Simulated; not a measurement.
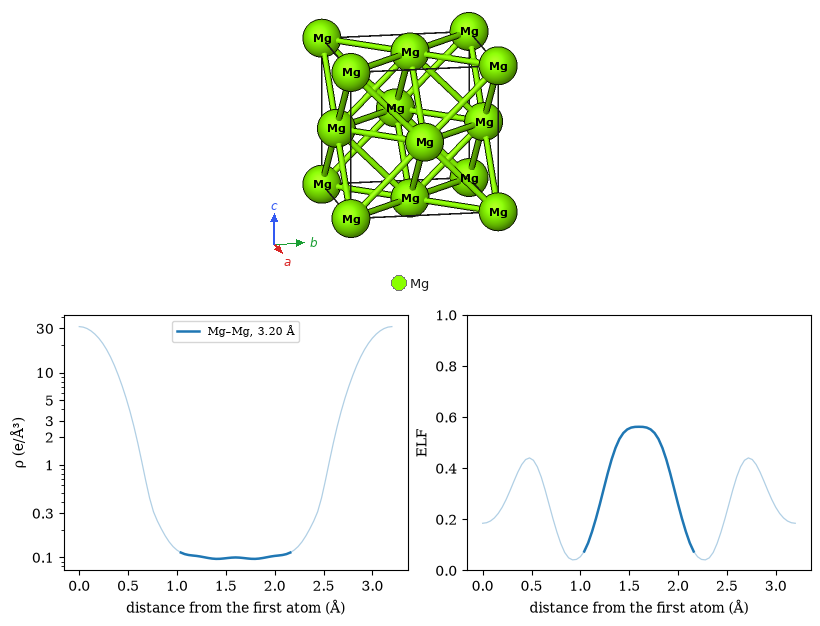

*Mg. Valence electron density and electron localisation function along straight lines between neighbouring atoms. Thin, pale parts lie inside the atomic spheres. The structure is drawn too.*

Space group Fm-3m; a cell that goes back to a database of computed crystals (as listed there, or changed since), not necessarily the ambient phase.

All numbers below come from an electronic-structure code, DFT PBE, scalar-relativistic, plane waves, PAW.

The density is the valence pseudo-density of a PAW calculation; it isn't the true density close to the nuclei.

Question: What can be read from the curves?

Answer: Mg–Mg (3.20 Å): ρ is about 0.1 e/Å³ halfway; the ELF reaches about 0.55 near the midpoint.

The PBE cell relaxation behind this took 3.4 min (wall time) on one thread of Arm Neoverse V2, with a peak memory of 0.6 GiB. The host was shared, so the time is rough. The program was a development build.
